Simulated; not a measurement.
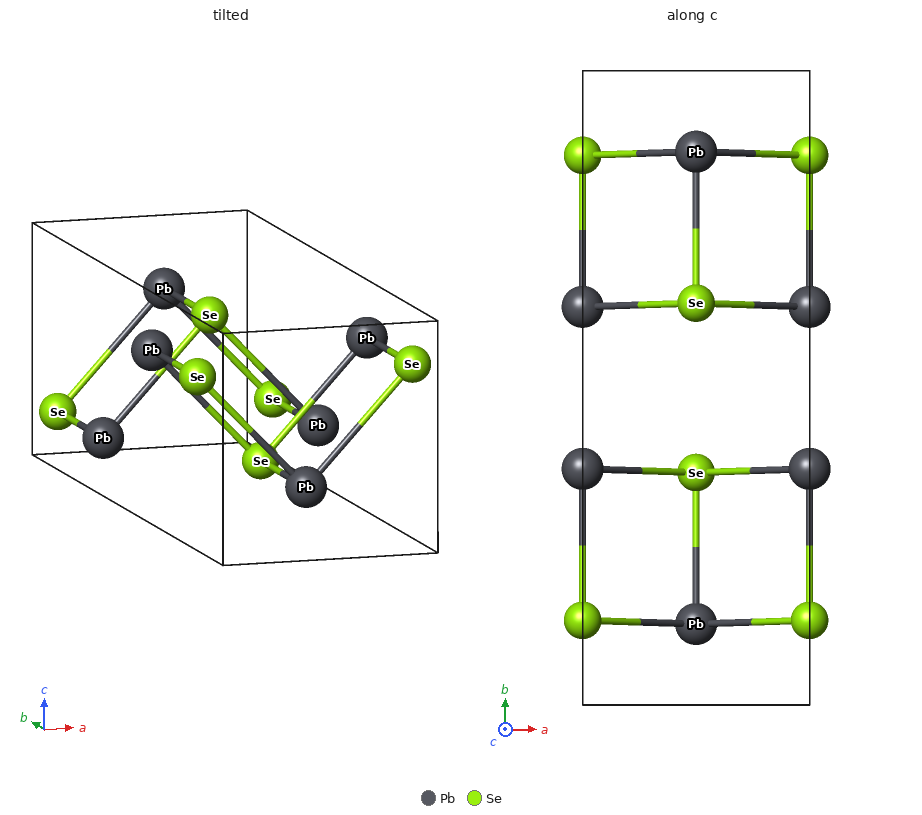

Ball-and-stick drawing of the structure, looking slightly off an axis and along the c axis. The conventional unit cell is drawn as a box.

Give a description of the structure.

- The structure is one of PbSe.
- The atoms follow space group Cmcm (No. 63); the Bravais lattice is base-centred orthorhombic.
- Content of the cell: 4 Pb, 4 Se (Z = 4).
- Pb bonds to five Se in a distorted square pyramidal arrangement. The neighbours of Se are five Pb in a distorted square pyramidal arrangement.
- The contacts within bonding distance build PbSe layers parallel to (010).

The structure comes from a structure listed in the Materials Project. Atoms and cell were optimised with DFT, PBE-D3(BJ), plane waves, PAW.

The PBE-D3(BJ) relaxation behind this (4 atoms in its input) took 43 s of wall time on 2 threads of Arm Neoverse V1, with a peak memory of 0.52 GiB. The host was shared with other jobs. The program was a development build.
